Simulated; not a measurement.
**A point defect in Al2O3: densities and their changes**

Supercell: a = 9.36 Å, b = 9.74 Å, c = 10.62 Å, α = 114.31°, β = 90.00°, γ = 108.68°.

All numbers below come from DFT PBE, scalar-relativistic, plane waves, PAW.

Core electrons are frozen (PAW), so the maps are meaningful between the atoms, not at the nuclei.

### 1. The defect

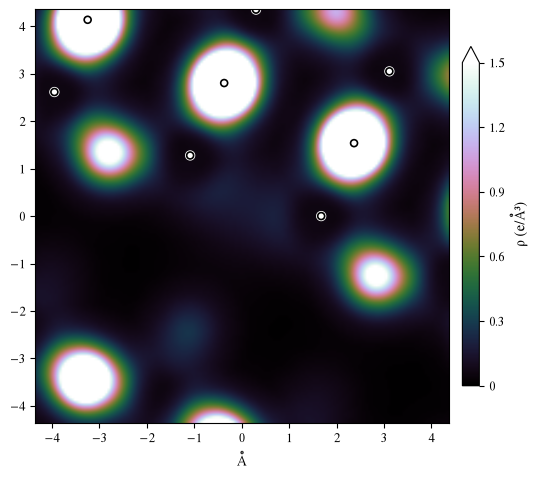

A point defect in Al2O3, in a 60-site supercell (relaxed): valence pseudo-density, on a plane through the defect site (centre) and two of its neighbours; periodic copies of the defect may show near the edges. Circles mark nuclei.

Host space group Pnnm; k mesh 2×2×1, Gaussian smearing of 0.05 eV; spin-polarised. The whole host distorts in the relaxation (its database cell isn't a minimum at this level), so more than the defect changes. The host cell comes from a database of computed structures, not from a measurement. Periodic copies of the defect are only 9.4 Å apart, so its states may overlap. The defect started at one place with small seeded moments; other sites and spin states weren't tried.

**Which defect is it: an aluminium vacancy, interstitial H or an oxygen vacancy?**

An oxygen vacancy: the site holds no atom, and the density that its bonds or shells gave is missing. Counted by group (filled d shells left out), the cell holds 6 valence electrons fewer than the perfect one, and no moment.

### 2. States near the Fermi level

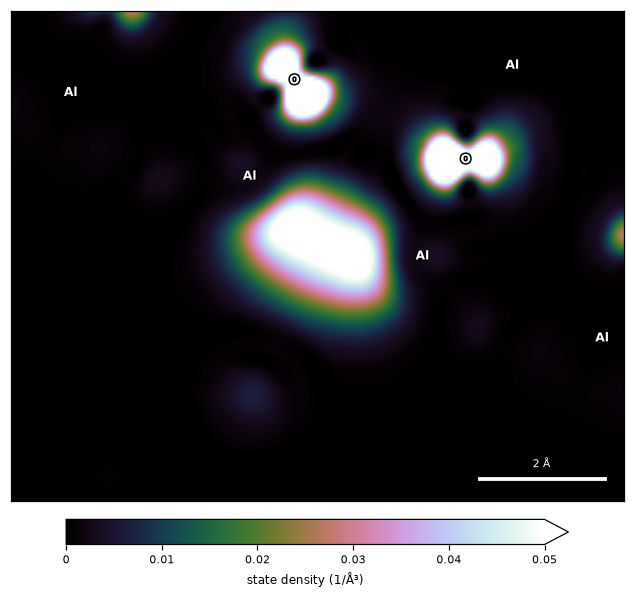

An oxygen vacancy in Al2O3 (60-site supercell, relaxed). Density of the Kohn–Sham states between −1.84 and −1.62 eV from the Fermi level (set midway between the highest filled and lowest empty level), scaled to one electron: a map on a plane through the defect site (centre) and two of its neighbours; periodic copies of the defect may show near the edges.

**Is this a localised defect state, and where does it sit?**

The summed density of these states has much of its density in the empty site itself. Atomic cells share that density out among the neighbours: about 35 % lies on the three atoms within 2.1 Å of the site, out of 59. The largest shares are on one Al atom 2.1 Å from the site (15 %), one O atom 2.8 Å from the site (10 %), two Al atoms 1.7 Å from the site (25 % together) and two O atoms 2.8 Å from the site (20 % together). Projected on a minimal set of atomic orbitals, a measure other than the cells, its character is O 2p (45 %), Al 3p (35 %) and Al 3s (20 %). The window holds 2 spin-orbitals, filled. The perfect supercell's gap on this k mesh is 3.5 eV (semilocal functionals narrow gaps, and a coarse mesh can miss the band edges).

### 3. Changing the charge

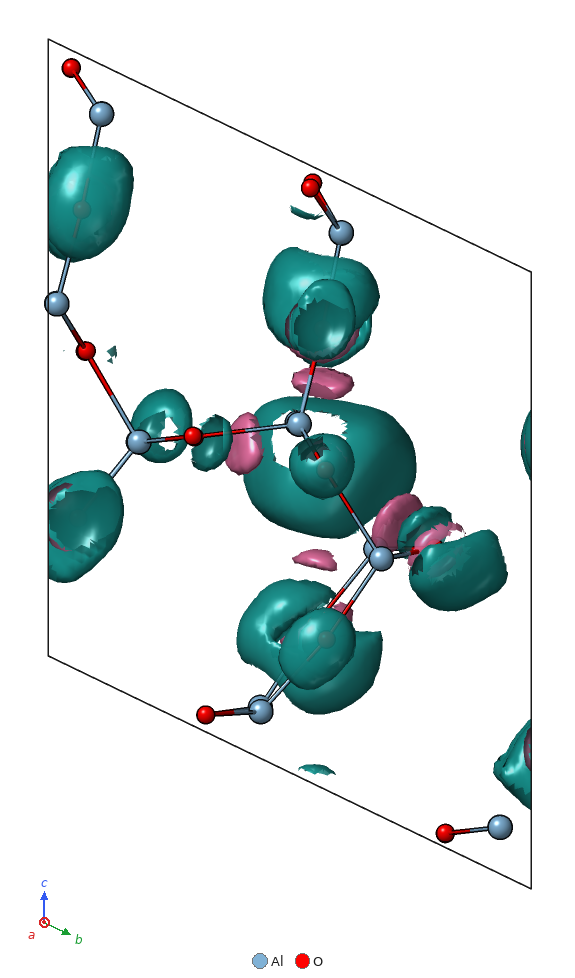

An oxygen vacancy in Al2O3 (60-site supercell, charge +1 at the neutral defect's positions). Change of density from the neutral defect, for each electron removed, positive where density is lost: teal surfaces at +0.004 and pink ones at −0.004 1/Å³, in the supercell (defect at the centre) seen along the a axis (the regions close to the nuclei are left out). Cores are masked to 0.8 Å (Al) and 0.6 Å (O).

Host space group Pnnm; k mesh 2×2×1, Gaussian smearing of 0.05 eV; spin-polarised; the charge is compensated by a uniform background, with no correction for the cell's size. The whole host distorts in the relaxation (its database cell isn't a minimum at this level), so more than the defect changes. The host cell comes from a database of computed structures, not from a measurement. Periodic copies of the defect are only 9.4 Å apart, so its states may overlap. The defect started at one place with small seeded moments; other sites and spin states weren't tried.

**Where does the charge come from or go?**

The map is the change of the whole density, so it holds the host's screening as well as the carrier: about 25 % of it stands above the even share that like atoms far from the site hold, and about 10 % lies on the three atoms within 2.1 Å of the site, out of 59. The largest shares are on one O atom 2.8 Å from the site (under 10 %). Shares are sums over atomic cells sized by the Bader volumes. The moment goes from 0.0 to 1.0 μB. The moment changes by about one μB, so the electron removed is of one spin; this alone doesn't say whether it belongs to the defect or to a host band.

Run times: 6.9 min (neutral defect), 18 s (perfect supercell), 54 s (state densities) and 8 min (charged defect), on 4 threads of Arm Neoverse N1, on a shared host.
